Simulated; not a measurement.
## What a change does: single-point calculation on MgO

System: MgO (8 atoms in the cell).
Method of run 1: DFT PBEsol, scalar-relativistic, plane waves, PAW, no spin polarisation.

The structure derives from an entry of the Crystallography Open Database. Text and figures count atoms from 1; the logs count them from 0 in places.

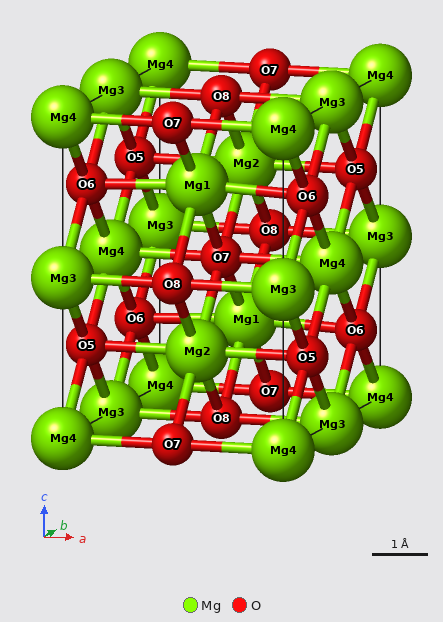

**Figure 1.** The structure as given in the input (ball-and-stick view of the cell 2 times as large as that of the calculation, set on its symmetry axes, seen slightly off an axis; atoms are numbered from 1 in the order of the input). An atom can appear more than once, as a periodic image. Near neighbours in the periodic cell (some may lie outside the picture): Mg has 6 O at 2.07 to 2.21 Å; O has 6 Mg at 2.07 to 2.21 Å.

**Input file, run 1**
```yaml
crystal:
  lattice:
    - [4.2703, 0.0, 0.0]
    - [0.0, -4.2703, 0.0]
    - [0.0, 0.0, -4.2703]
  atoms:
    - { symbol: Mg, position: [0.0165587144, 0.4834412856, 0.5] }
    - { symbol: Mg, position: [0.5, 0.0, 0.5] }
    - { symbol: Mg, position: [0.5, 0.5, 0.0] }
    - { symbol: Mg, position: [0.0, 0.0, 0.0] }
    - { symbol: O, position: [0.5, 0.0, 0.0] }
    - { symbol: O, position: [0.0, 0.5, 0.0] }
    - { symbol: O, position: [0.0, 0.0, 0.5] }
    - { symbol: O, position: [0.5, 0.5, 0.5] }
basis:
  ecutwfc: 420
kpoints:
  mp_grid: { grid: [6, 6, 6] }
hamiltonian:
  xc: pbesol
scf:
  occupations: { method: gaussian, width: 0.05 }
output:
  forces: true
  stress: true
  eigenvalues: true
  write_density: true
  write_potential: true
  elf: true
  volumetric_format: npy
```

Command:
```bash
dft run input.yaml --threads 2 --pin off --max-ram 5120MiB --backend cpu --events-out ev --progress --plain --runs-dir out
```

Hardware: 2 threads of Intel Xeon @ 2.90GHz (Ice Lake), 192 GiB of memory available, shared host.

**Output, shortened to warnings, some set-up lines, iterations and results (run 1)**
```
Basis set: ecut = 420 eV, 1503 PW (Γ), exchange–correlation on 60×60×60 points (8 copies of the dense FFT grid, shifted against one another)
Symmetry: 4 space group operations
k-points: 52 of 216 (time reversal used)
Initial density: superposition of atomic densities (neutral atoms: chi_scale 0, normalization atom), corrected by the library's trained network
[...]
SCF iter   1: F=—  HF=-9903.425839 eV  |F-HF|=—  |Δ(HF+E_count)|=         —  Δρ=1.41e-2  dr2=1.24e-1  ethr=1.77e-3  ⟨swp⟩=5.9  Hψ=8586  notcnv=0  defer=10
SCF iter   2: F=—  HF=-9903.392407 eV  |F-HF|=—  |Δ(HF+E_count)|=   3.34e-2  Δρ=4.54e-3  dr2=1.58e-2  ethr=1.95e-4  ⟨swp⟩=2.1  Hψ=3027  notcnv=0  defer=150
SCF iter   3: F=—  HF=-9903.388402 eV  |F-HF|=—  |Δ(HF+E_count)|=   4.00e-3  Δρ=9.31e-4  dr2=3.91e-4  ethr=2.47e-5  ⟨swp⟩=2.0  Hψ=2732  notcnv=0  defer=150
SCF iter   4: F=—  HF=-9903.388383 eV  |F-HF|=—  |Δ(HF+E_count)|=   1.91e-5  Δρ=1.43e-4  dr2=1.05e-5  ethr=6.11e-7  ⟨swp⟩=2.1  Hψ=2915  notcnv=0  defer=150
SCF iter   5: F=—  HF=-9903.387248 eV  |F-HF|=—  |Δ(HF+E_count)|=   1.14e-3  Δρ=4.29e-5  dr2=7.51e-7  ethr=1.64e-8  ⟨swp⟩=2.0  Hψ=3594  notcnv=0  defer=150
SCF iter   6: F=-9903.387248 eV  HF=-9903.387248 eV  |F-HF|=7.01e-8  |Δ(HF+E_count)|=   4.55e-7  Δρ=1.21e-5  dr2=7.89e-8  ethr=1.56e-10  ⟨swp⟩=12.3  Hψ=14704  notcnv=0
SCF 1 converged in 6 iterations: F = -9903.387248 eV  dr2 = 7.89e-8
SCF converged after 6 iterations
Free energy (F): -9903.387248 eV
Harris-Foulkes:  -9903.387248 eV  (|F-HF|=7.01e-8)
Internal energy: -9903.387248 eV  (E = F + TS)
E sigma→0 (E₀):  -9903.387248 eV
Fermi energy:    9.635425 eV
--- Per-component energies (eV) ---
  E_band       = -1202.310717
  E_kinetic    = 1015.328501
  E_local      = -6511.419692  (includes V_loc(G=0)·N_el)
  E_nonlocal   = 574.725043
  E_hartree    = 2249.344375
  E_xc         = -414.089857
  E_vxc        = -533.476718  (∫ρ·V_xc dr)
  E_paw        = -1732.622340  (= ΣΔE_a)
  E_vpaw       = -246.147918  (= ΣTr[D̂ρ^β])
  E_aug_tail   = 0.009781  (compensation charges beyond the density's cutoff)
  E_ewald      = -5085.039659
  E_core_change = 0.376601  (= ΣΔE_core)
  E_smearing   = -0.000000  (= −TS)
  E_closure    = -0.000000  (closes the sum)
  Σ components = -9903.387248   (vs F -9903.387248, Δ=0.00e0)
--- Forces (eV/Å), atoms counted from 1 ---
  atom   1  Mg    -0.59946626    -0.59946626     0.00000000
  atom   2  Mg     0.16738309     0.16738309     0.00000000
  atom   3  Mg     0.16495626    -0.04800886     0.00000000
  atom   4  Mg    -0.04800886     0.16495626     0.00000000
  atom   5  O     -0.01868941    -0.01868941     0.00000000
  atom   6  O      0.10295080     0.10295080     0.00000000
  atom   7  O      0.10063297     0.13023243     0.00000000
  atom   8  O      0.13023243     0.10063297     0.00000000
  max |Σ_I F_I| component: 8.99e-6 eV/Å
--- Stress (GPa, compression-positive) ---
       -5.387658       0.009050       0.000000
        0.009050      -5.387658       0.000000
        0.000000       0.000000      -5.733663
  P = ⅓ Tr σ = -5.5030 GPa (-55.030 kbar)
```

Run 2 used a changed input.

**The two runs side by side**

```tsv
quantity	run 1	run 2
outcome	converged	converged
free energy per atom (eV)	−1237.9234	−1237.9278
gap on the mesh (eV)	4.25	4.25
pressure (GPa)	−5.50	−5.72
largest force (eV/Å)	0.848	0.335
SCF iterations	6	6
irreducible k-points	52	52
plane waves at Γ	1503	1503
wall time (shared host)	12 s	11 s
```

Which change of the input explains these differences?

The change (lines with − go, lines with + come):
```diff
-    - { symbol: Mg, position: [0.0165587144, 0.4834412856, 0.5] }
+    - { symbol: Mg, position: [-0.0066234858, 0.5066234858, 0.5] }
```

With the same functional and potentials, run 2 lies 4.4 meV per atom lower. The pressure goes from −5.50 to −5.72 GPa. The largest force goes from 0.848 to 0.335 eV/Å. The number of SCF iterations is the same.

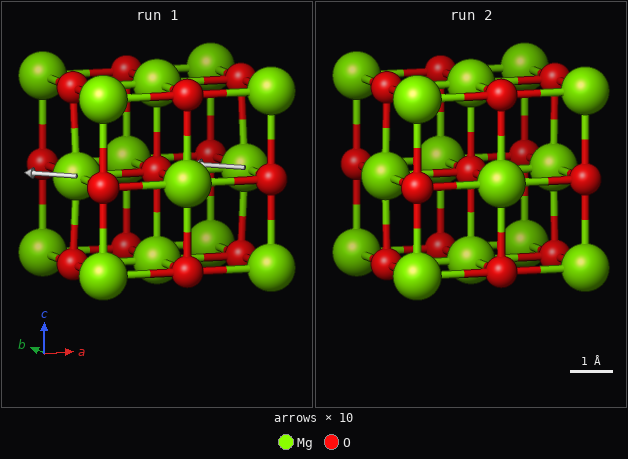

**Figure 2.** The two input geometries at one scale (ball-and-stick view of the cell of the calculation, seen slightly off an axis). The white arrows on the first give the shifts of the atoms relative to the cell, magnified 10 times. The largest move is that of a Mg atom, 0.14 Å. O stays in place. The cell stays as it was. Among the contacts that change: Mg–O 2.207 → 2.107 Å, Mg–O 2.066 → 2.164 Å.

**Output, shortened to warnings, some set-up lines, iterations and results (run 2)**
```
Basis set: ecut = 420 eV, 1503 PW (Γ), exchange–correlation on 60×60×60 points (8 copies of the dense FFT grid, shifted against one another)
Symmetry: 4 space group operations
k-points: 52 of 216 (time reversal used)
Initial density: superposition of atomic densities (neutral atoms: chi_scale 0, normalization atom), corrected by the library's trained network
[...]
SCF iter   1: F=—  HF=-9903.461209 eV  |F-HF|=—  |Δ(HF+E_count)|=         —  Δρ=1.41e-2  dr2=1.24e-1  ethr=1.77e-3  ⟨swp⟩=5.8  Hψ=8612  notcnv=0  defer=5
SCF iter   2: F=—  HF=-9903.428010 eV  |F-HF|=—  |Δ(HF+E_count)|=   3.32e-2  Δρ=4.52e-3  dr2=1.57e-2  ethr=1.94e-4  ⟨swp⟩=2.1  Hψ=2996  notcnv=0  defer=152
SCF iter   3: F=—  HF=-9903.424036 eV  |F-HF|=—  |Δ(HF+E_count)|=   3.97e-3  Δρ=9.30e-4  dr2=3.89e-4  ethr=2.46e-5  ⟨swp⟩=2.0  Hψ=2729  notcnv=0  defer=152
SCF iter   4: F=—  HF=-9903.424015 eV  |F-HF|=—  |Δ(HF+E_count)|=   2.11e-5  Δρ=1.31e-4  dr2=9.41e-6  ethr=6.08e-7  ⟨swp⟩=2.0  Hψ=2701  notcnv=0  defer=152
SCF iter   5: F=—  HF=-9903.422657 eV  |F-HF|=—  |Δ(HF+E_count)|=   1.36e-3  Δρ=3.74e-5  dr2=5.70e-7  ethr=1.47e-8  ⟨swp⟩=2.0  Hψ=3592  notcnv=0  defer=152
SCF iter   6: F=-9903.422658 eV  HF=-9903.422658 eV  |F-HF|=4.51e-8  |Δ(HF+E_count)|=   4.14e-7  Δρ=9.82e-6  dr2=5.69e-8  ethr=1.56e-10  ⟨swp⟩=12.2  Hψ=13998  notcnv=0
SCF 1 converged in 6 iterations: F = -9903.422658 eV  dr2 = 5.69e-8
SCF converged after 6 iterations
Free energy (F): -9903.422658 eV
Harris-Foulkes:  -9903.422658 eV  (|F-HF|=4.51e-8)
Internal energy: -9903.422658 eV  (E = F + TS)
E sigma→0 (E₀):  -9903.422658 eV
Fermi energy:    9.637597 eV
--- Per-component energies (eV) ---
  E_band       = -1202.243891
  E_kinetic    = 1015.235688
  E_local      = -6507.960716  (includes V_loc(G=0)·N_el)
  E_nonlocal   = 574.705524
  E_hartree    = 2247.713339
  E_xc         = -414.062514
  E_vxc        = -533.440833  (∫ρ·V_xc dr)
  E_paw        = -1732.645292  (= ΣΔE_a)
  E_vpaw       = -246.205251  (= ΣTr[D̂ρ^β])
  E_aug_tail   = 0.009789  (compensation charges beyond the density's cutoff)
  E_ewald      = -5086.795076
  E_core_change = 0.376601  (= ΣΔE_core)
  E_smearing   = -0.000000  (= −TS)
  E_closure    = -0.000000  (closes the sum)
  Σ components = -9903.422658   (vs F -9903.422658, Δ=0.00e0)
--- Forces (eV/Å), atoms counted from 1 ---
  atom   1  Mg     0.23713469     0.23713469     0.00000000
  atom   2  Mg    -0.06625264    -0.06625264     0.00000000
  atom   3  Mg    -0.06609772     0.01909858     0.00000000
  atom   4  Mg     0.01909858    -0.06609772     0.00000000
  atom   5  O      0.00742104     0.00742104     0.00000000
  atom   6  O     -0.04109738    -0.04109738     0.00000000
  atom   7  O     -0.04095019    -0.04925612     0.00000000
  atom   8  O     -0.04925612    -0.04095019     0.00000000
  max |Σ_I F_I| component: 2.67e-7 eV/Å
--- Stress (GPa, compression-positive) ---
       -5.700086       0.001756       0.000000
        0.001756      -5.700086       0.000000
        0.000000       0.000000      -5.755445
  P = ⅓ Tr σ = -5.7185 GPa (-57.185 kbar)
```

For run 1: The cell is under a tension of 5.5 GPa at this level, so it is not at its volume of zero pressure. For run 2: The cell is under a tension of 5.7 GPa at this level, so it is not at its volume of zero pressure.
